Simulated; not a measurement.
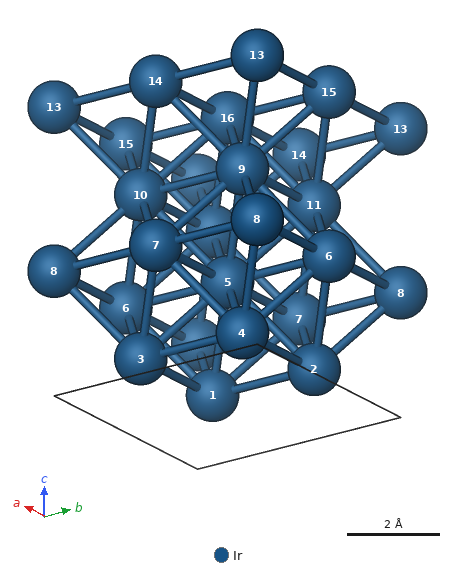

This is the input geometry for a constrained relaxation of a slab of composition Ir (cut from the Fm-3m phase). A ball-and-stick model of the cell of the calculation, outlined in the plane, without the vacuum, seen from a free direction.

Case: clean slab, lower planes held. The slab is the (1 0 0) face of Ir. 8 atoms are held fixed.

Computed with DFT PBE+D3(BJ), scalar-relativistic, plane waves, PAW.

Input
```yaml
crystal:
  lattice:
    - [5.4313155572, 0.0, 0.0]
    - [0.0, 5.4313155572, 0.0]
    - [0.0, 0.0, 21.7607800919]
  atoms:
    - { symbol: Ir, position: [0.25, 0.25, 0.3676338792] }
    - { symbol: Ir, position: [0.25, 0.75, 0.3676338792] }
    - { symbol: Ir, position: [0.75, 0.25, 0.3676338792] }
    - { symbol: Ir, position: [0.75, 0.75, 0.3676338792] }
    - { symbol: Ir, position: [0.5, 0.5, 0.4558779597] }
    - { symbol: Ir, position: [0.5, 0.0, 0.4558779597] }
    - { symbol: Ir, position: [0.0, 0.5, 0.4558779597] }
    - { symbol: Ir, position: [0.0, 0.0, 0.4558779597] }
    - { symbol: Ir, position: [0.75, 0.75, 0.5441220403] }
    - { symbol: Ir, position: [0.75, 0.25, 0.5441220403] }
    - { symbol: Ir, position: [0.25, 0.75, 0.5441220403] }
    - { symbol: Ir, position: [0.25, 0.25, 0.5441220403] }
    - { symbol: Ir, position: [0.0, 0.0, 0.6323661208] }
    - { symbol: Ir, position: [0.0, 0.5, 0.6323661208] }
    - { symbol: Ir, position: [0.5, 0.0, 0.6323661208] }
    - { symbol: Ir, position: [0.5, 0.5, 0.6323661208] }
basis:
  ecutwfc: 420
kpoints:
  mp_grid: { grid: [4, 4, 1] }
hamiltonian:
  xc: pbe
  dispersion: d3bj
scf:
  occupations: { method: gaussian, width: 0.1 }
output:
  forces: true
  eigenvalues: true
  write_density: true
  write_potential: true
  elf: true
  volumetric_format: npy
relax:
  adjacent_minimum: "off"
  f_tol: 0.03
  max_steps: 70
  constraints: [{ sites: [0, 1, 2, 3, 4, 5, 6, 7] }]
efield:
  axis: 3
  dipole_correction: true
  ramp_width: 0.04
```

Launched with:
```bash
dft run input.yaml --threads 4 --pin off --max-ram 10240MiB --backend cpu --events-out ev --progress --plain --runs-dir out
```

Where does the constrained relaxation end?

The largest moves, 0.052 Å, are those of Ir13, Ir14, Ir15 and Ir16. Ir13 goes along the normal (−c). The cell doesn't change. Near-neighbour distances that change, for instance: Ir10–Ir13 2.716 → 2.665 Å, Ir5–Ir10 2.716 → 2.730 Å. After 2 accepted moves (3 points after the start) the energy has fallen by 0.107 eV per cell of the calculation. Largest force component left free by the constraints: 0.74 eV/Å at the start, 0.0042 eV/Å at the end. The line search rejected the trial step at point 1 of the run, counted from 0.

Step by step:

| step | E − E(0), meV/atom | largest force component, eV/Å | note |
| --- | --- | --- | --- |
| 0 | 0.00 | 0.7403 |  |
| 1 | 3.89 | 1.0773 | rejected |
| 2 | -6.61 | 0.1090 |  |
| 3 | -6.71 | 0.0042 |  |

After the run, drawn alike:

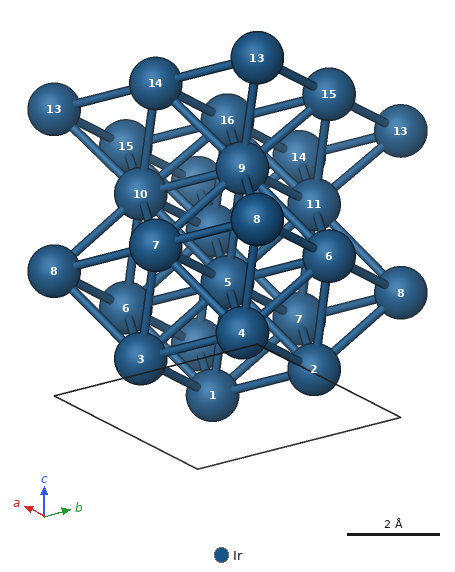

A run of the PBE+D3(BJ) relaxation behind this (16 atoms in its input) took 78 s on 4 threads of Arm Neoverse V2, with a peak memory of 2 GiB. The host was shared, and the program was a development build.
